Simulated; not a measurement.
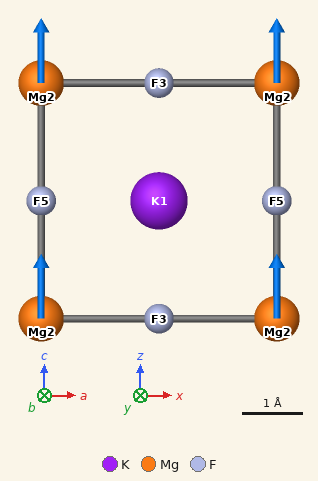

A scan of solid KMgF$_{3}$ (Pm-3m): the whole Mg sublattice is shifted rigidly, along Cartesian [0 0 1], all else fixed. The picture shows the reference cell. The blue arrows give the direction of positive displacement. The picture is a ball-and-stick view of the cell of the calculation, seen along the b axis.

Theory: DFT PBEsol, scalar-relativistic, plane waves, PAW. Set-up: plane-wave cutoff 420 eV; k-point mesh 6 × 6 × 6; occupations gaussian; smearing width 0.05 eV; no spin polarisation. Energies (free energies at the smearing named) are counted from the cell as listed in its source, which wasn't relaxed.

The input:
```yaml
crystal:
  lattice:
    - [3.9859, 0.0, 0.0]
    - [0.0, 3.9859, 0.0]
    - [0.0, 0.0, 3.9859]
  atoms:
    - { symbol: K, position: [0.5, 0.5, 0.5] }
    - { symbol: Mg, position: [0.0, 0.0, 0.0] }
    - { symbol: F, position: [0.5, 0.0, 0.0] }
    - { symbol: F, position: [0.0, 0.5, 0.0] }
    - { symbol: F, position: [0.0, 0.0, 0.5] }
basis:
  ecutwfc: 420
kpoints:
  mp_grid: { grid: [6, 6, 6] }
hamiltonian:
  xc: pbesol
scf:
  occupations: { method: gaussian, width: 0.05 }
output:
  forces: true
  stress: true
  eigenvalues: true
```

Predict the energy profile (the displacement: −0.1000, −0.0750, −0.0500, −0.0250, 0.0000, 0.0125, 0.0250, 0.0375, 0.0500, 0.0625, 0.0750, 0.0875, 0.1000 Å).

```
displacement (Å)  energy change (meV/cell)
         −0.1000                      47.4
         −0.0750                      26.3
         −0.0500                      11.6
         −0.0250                       2.9
          0.0000                       0.0
          0.0125                       0.7
          0.0250                       2.9
          0.0375                       6.5
          0.0500                      11.6
          0.0625                      18.2
          0.0750                      26.3
          0.0875                      36.0
          0.1000                      47.4
```

Points that are alike by symmetry were computed once.

The lowest computed point lies at the displacement 0.00 Å (0.0 meV/cell). At the ends of the scan the energy is 47.4 meV/cell (−0.10 Å) and 47.4 meV/cell (0.10 Å). A fit over the points gives a curvature at zero of about 9.2 eV/Å² per cell. The well is symmetric. At the highest point the shortest interatomic distance is 1.89 Å, against 1.99 Å in the reference. The distortion takes the space group from Pm-3m to P4mm.

As a plot (hollow markers are points alike by symmetry):

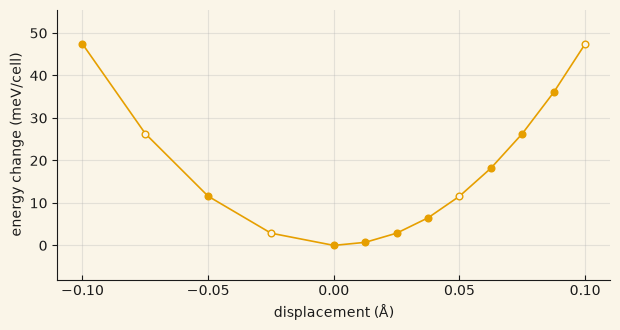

Run times: 9 of the runs behind this (PBEsol single point; inputs of 5 atoms) took 1.9 to 7 s of wall time each (median 6.7 s), on one thread of Arm Neoverse V1 (where recorded). Some hosts were shared with other jobs. The program was a development build.
